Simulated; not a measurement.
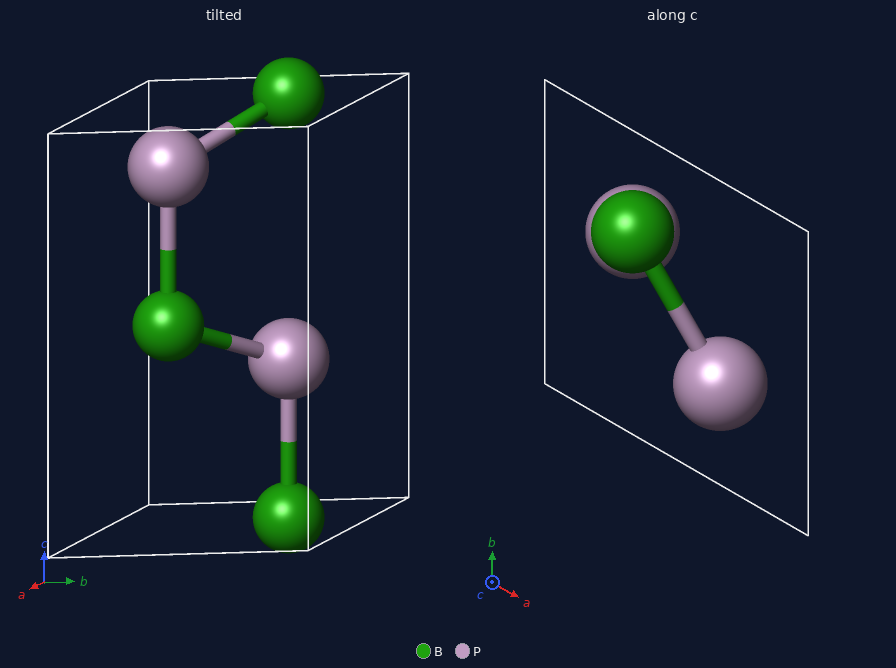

Structure drawing (ball-and-stick), viewed slightly off an axis and along the c axis. One conventional unit cell is outlined, and atoms on its boundary appear in each equivalent place.

Description:

- Composition: BP.
- Space group P6_3mc (No. 186), lattice primitive hexagonal.
- Prototype: wurtzite.
- The cell comprises 2 formula units: 2 B, 2 P.
- B is linked to four P in a tetrahedral arrangement. P bonds to four B in a tetrahedral arrangement.
- The bonds build a three-dimensional framework.

Source of the structure: a structure listed in the Materials Project. Earlier steps of the study may have refined or changed the cell and positions. It was run through an electronic-structure code as a DFT input.

Time and hardware: the PBE phonon run behind this took 2.9 min (wall time) on one thread of AMD EPYC 9R45 (Zen 5), with a peak memory of 0.93 GiB. The host was shared, and the program was a development build.
